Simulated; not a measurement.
Pt

```cif
data_structure
_symmetry_space_group_name_H-M 'P 1'
_symmetry_Int_Tables_number 1
_cell_length_a 3.1684
_cell_length_b 3.1684
_cell_length_c 3.1684
_cell_angle_alpha 90.000
_cell_angle_beta 90.000
_cell_angle_gamma 90.000
_cell_volume 31.81
loop_
_atom_site_label
_atom_site_type_symbol
_atom_site_fract_x
_atom_site_fract_y
_atom_site_fract_z
_atom_site_occupancy
Pt1 Pt 0.00000 0.00000 0.00000 1
Pt2 Pt 0.50000 0.50000 0.50000 1
```

Space group Im-3m; a cell that goes back to a database of computed crystals (as listed there, or changed since), not necessarily the ambient phase; computed pressure about 3 GPa in this cell.

Method: Kohn-Sham DFT of a periodic cell, RPBE, built-in PAW.

**Predict the valence pseudo-density and electron localisation function between the atoms.**

Pt–Pt (2.74 Å): ρ is about 0.38 e/Å³ halfway; the ELF is about 0.30 at the midpoint (no localised pair shows between them).

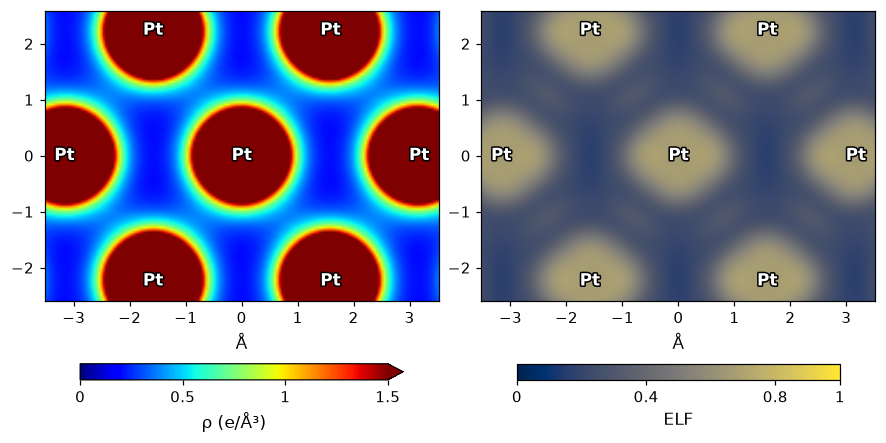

Computed valence pseudo-density and electron localisation function on the (11̄0) plane of the conventional cell, in this order. 

The density is the valence pseudo-density of a PAW calculation; it isn't the true density close to the nuclei.

Time and hardware: the RPBE band structure behind this took 1.1 s on 2 threads of Intel Xeon Platinum 8488C (Sapphire Rapids), with a peak memory of 0.34 GiB. Launch command: `dft run input.yaml --threads 2 --pin off --max-ram 5632MiB --backend cpu --events-out ev --progress --plain --runs-dir out`. The host was shared with other jobs. The program was a development build.
